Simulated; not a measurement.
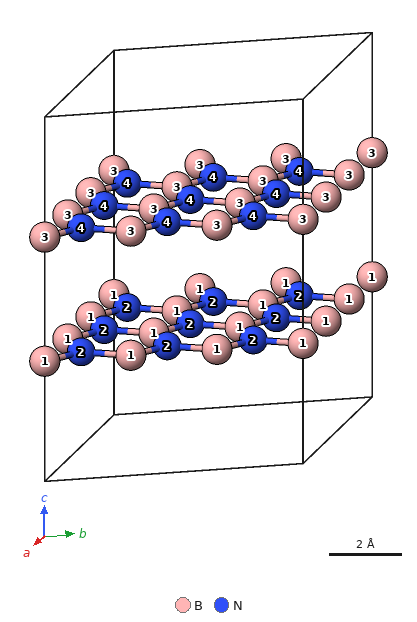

*The input geometry (ball-and-stick view of the 3 × 3 repeat of the cell, with the vacuum cut short, seen slightly off an axis; atoms are numbered from 1 in the order of the input).*

Near neighbours in the crystal (not all of them lie inside the picture): B has 3 N at 1.45 Å; N has 3 B at 1.45 Å.

Single-point calculation of BN

BN (slab, 4 atoms in the cell), computed with DFT, PBE, dispersion d3bj, plane waves, PAW, no spin polarisation.

The structure derives from an entry of the Crystallography Open Database. Figures and captions count atoms from 1; the log counts them from 0 in places.

## What the program printed
```
Engine: dft, aarch64-unknown-linux-gnu
Pseudopotentials: kind: paw
Pseudopotential: B, paw, valence charge 3, recommended cutoff 420 eV (normal), B.paw
Pseudopotential: N, paw, valence charge 5, recommended cutoff 420 eV (normal), N.paw
Functional definition: PBE
  parameter kappa = 0.804
  parameter beta = 0.06672455060314922
  exchange = pbe_x(kappa = kappa, mu = beta*pi^2/3)
  correlation = pbe_c(beta = beta)
Crystal: 4 atoms, lattice volume = 177.692 Å³
Basis set: ecut = 450 eV, 3947 PW (Γ), exchange–correlation on 36×36×480 points (8 copies of the dense FFT grid, shifted against one another)
Bands: 12, of which v1, the nominal top of the filled ones, is band 8 counted from 1 (7 counted from 0)
Symmetry: 12 space group operations
Space group: P-6m2 (ITA 187), of the structure as read, at distance tolerance 5.6e-5 Å
k-points: 4 of 16 (time reversal used)
Non-local potential: B, projectors of the file, l = 0: 2, l = 1: 2, l = 2: 1
Non-local potential: N, projectors of the file, l = 0: 2, l = 1: 2, l = 2: 1
PAW form: soft (Blöchl's): semilocal exchange-correlation on the pseudo side does not see the compensation charge
PAW one-centre angular grid: B, 110 points (default); XC on 64 Gauss nodes
PAW one-centre angular grid: N, 110 points (default); XC on 64 Gauss nodes
Initial density: superposition of atomic densities (neutral atoms: chi_scale 0, normalization atom), corrected by the library's trained network
Initial wavefunctions: pseudopotential atomic-orbital guess
Functional: x = pbe(κ = 0.804, μ = 0.2195149727645171), c = pbe(β = 0.06672455060314922)
SCF iter   1: F=—  HF=-1085.209933 eV  |F-HF|=—  |Δ(HF+E_count)|=         —  Δρ=2.04e-3  dr2=6.28e-3  ethr=1.77e-3  ⟨swp⟩=12.8  Hψ=501  notcnv=0
preconditioner: auto → Resta (q_TF=auto, 1.827 Å⁻¹)  ε∞=1.6  [insulator: Δε(μ)=5.049 eV  Ē_g=14.564 eV  σ=0.020 eV  W_gap=1.00  n_scr=18 (ndim 8)  ℏωp=11.1 eV  f_vac=0.766  D(μ)=0.00/eV (n_scr^D=0)  ε∞_Penn≈1.6  vacuum switching on, ρ_ref=1.5e-2 e/Å³]
SCF iter   2: F=—  HF=-1085.209869 eV  |F-HF|=—  |Δ(HF+E_count)|=   6.42e-5  Δρ=8.86e-4  dr2=5.02e-4  ethr=3.93e-5  ⟨swp⟩=5.0  Hψ=163  notcnv=0
SCF iter   3: F=—  HF=-1085.210175 eV  |F-HF|=—  |Δ(HF+E_count)|=   3.06e-4  Δρ=3.95e-4  dr2=9.83e-5  ethr=3.14e-6  ⟨swp⟩=3.0  Hψ=93  notcnv=0
SCF iter   4: F=—  HF=-1085.210276 eV  |F-HF|=—  |Δ(HF+E_count)|=   1.01e-4  Δρ=7.37e-5  dr2=9.21e-6  ethr=6.14e-7  ⟨swp⟩=3.0  Hψ=107  notcnv=0
SCF iter   5: F=—  HF=-1085.210275 eV  |F-HF|=—  |Δ(HF+E_count)|=   8.25e-7  Δρ=2.11e-5  dr2=3.80e-7  ethr=5.76e-8  ⟨swp⟩=2.8  Hψ=99  notcnv=0
SCF iter   6: F=-1085.210276 eV  HF=-1085.210276 eV  |F-HF|=4.82e-9  |Δ(HF+E_count)|=   1.01e-6  Δρ=3.42e-6  dr2=1.94e-8  ethr=6.25e-10  ⟨swp⟩=12.2  Hψ=343  notcnv=0
SCF 1 converged in 6 iterations: F = -1085.210276 eV  dr2 = 1.94e-8
  greatest PAW one-centre occupation: 0.796 electrons in one spin orbital (limit 2), on the N atom at site 3 (counted from 0), in its partial waves of l = 0
```

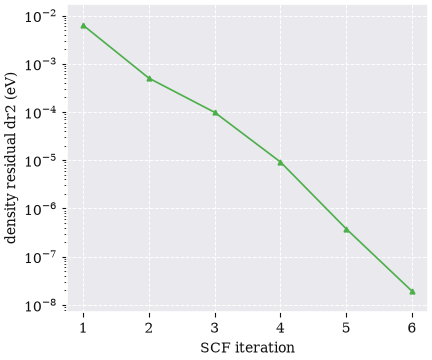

*Convergence of the self-consistent field: density residual dr2 against the SCF iteration.*

The residual falls at every step.

```
SCF converged after 6 iterations
Free energy (F): -1085.210276 eV
Harris-Foulkes:  -1085.210276 eV  (|F-HF|=4.82e-9)
Internal energy: -1085.210276 eV  (E = F + TS)
E sigma→0 (E₀):  -1085.210276 eV
Fermi energy:    -4.004952 eV
--- Per-component energies (eV) ---
  E_band       = -207.133440
  E_kinetic    = 366.107996
  E_local      = -26295.890798  (includes V_loc(G=0)·N_el)
  E_nonlocal   = 115.537375
  E_hartree    = 12940.554125
  E_xc         = -184.079699
  E_vxc        = -228.326936  (∫ρ·V_xc dr)
  E_paw        = -413.626363  (= ΣΔE_a)
  E_vpaw       = -45.666094  (= ΣTr[D̂ρ^β])
  E_aug_tail   = 0.000163  (compensation charges beyond the density's cutoff)
  E_ewald      = 12386.586379
  E_disp       = -0.399455  (pairwise vdW)
  E_smearing   = -0.000000  (= −TS)
  E_closure    = 0.000000  (closes the sum)
  Σ components = -1085.210276   (vs F -1085.210276, Δ=0.00e0)
--- Forces (eV/Å), atoms counted from 1 ---
  atom   1  B      0.00000000    -0.00000000    -0.00359640
  atom   2  N     -0.00000000     0.00000000     0.00336171
  atom   3  B      0.00000000    -0.00000000     0.00359640
  atom   4  N     -0.00000000     0.00000000    -0.00336171
  max |Σ_I F_I| component: 6.29e-16 eV/Å
--- 2D stress c σ (N/m, compression-positive) ---
       -0.477193      -0.000000       0.000000
       -0.000000      -0.477193       0.000000
        0.000000       0.000000       0.000000
  P = ½ c Tr σ = -0.4772 N/m
--- Band table (eV) ---
  k-point 0: bands = ["-23.4982", "-23.4233", "-11.3909", "-10.7053", "-7.1727", "-7.1727", "-7.1645", "-7.1645", "-1.1052 (-1.1052°)", "-0.5800 (-0.5809°)", "0.2942", "0.4786"]
  k-point 1: bands = ["-22.3450", "-22.2810", "-10.9395", "-10.8953", "-9.8030", "-9.1843", "-8.7840", "-8.7716", "0.8234 (0.8233°)", "1.2424 (1.2421°)", "1.9821", "2.4121"]
  k-point 2: bands = ["-20.4119", "-20.3728", "-14.7296", "-14.6576", "-9.9608", "-9.9466", "-6.9280", "-6.5391", "-1.4708", "-0.5944", "3.6608", "4.1381"]
  k-point 3: bands = ["-20.5342", "-20.4909", "-13.4369", "-13.3849", "-11.7124", "-11.6689", "-7.1667", "-6.7243", "-0.4448", "0.2285", "4.5213", "5.2325"]
  ° read free of the cell's end (the report's vacuum.weakly_bound_levels)
```

This output came from the following input.

## The input
```yaml
crystal:
  lattice:
    - [2.5087620658, 0.0, 0.0]
    - [-1.2543810329, 2.172651681, 0.0]
    - [0.0, 0.0, 32.6]
  atoms:
    - { symbol: B, position: [0.0, 0.0, 0.4445504493] }
    - { symbol: "N", position: [0.6666666667, 0.3333333333, 0.4445267355] }
    - { symbol: B, position: [0.0, 0.0, 0.5554495507] }
    - { symbol: "N", position: [0.6666666667, 0.3333333333, 0.5554732645] }
  periodic: [true, true, false]
basis:
  ecutwfc: "450 eV"
kpoints:
  mp_grid: { grid: [4, 4, 1] }
hamiltonian:
  xc: pbe
  dispersion: d3bj
scf:
  occupations: { method: gaussian, width: 0.02 }
output:
  forces: true
  eigenvalues: true
  stress: true
```

Run as:
```bash
dft run input.yaml --threads 1 --pin off --max-ram 3072MiB --backend cpu --events-out ev --progress --plain --runs-dir out
```

## Summary

- outcome: converged
- electrons treated: 16
- free energy: −1085.2103 eV
- Fermi energy: −4.005 eV
- gap on the k-point mesh: 5.07 eV
- largest force (length of the vector): 0.004 eV/Å
- hardware: 1 thread of an Arm (aarch64) CPU, shared host
- wall time: 1.6 s
- peak memory: 0.31 GiB

## Remarks

Settings chosen away from the usual ones: basis.ecutwfc set to 450 eV (from 420); kpoints.mp_grid.grid set to [4, 4, 1] (from [12, 12, 1]). These settings are looser than, or depart from, a standard set-up, so the numbers are not reference values for this system.
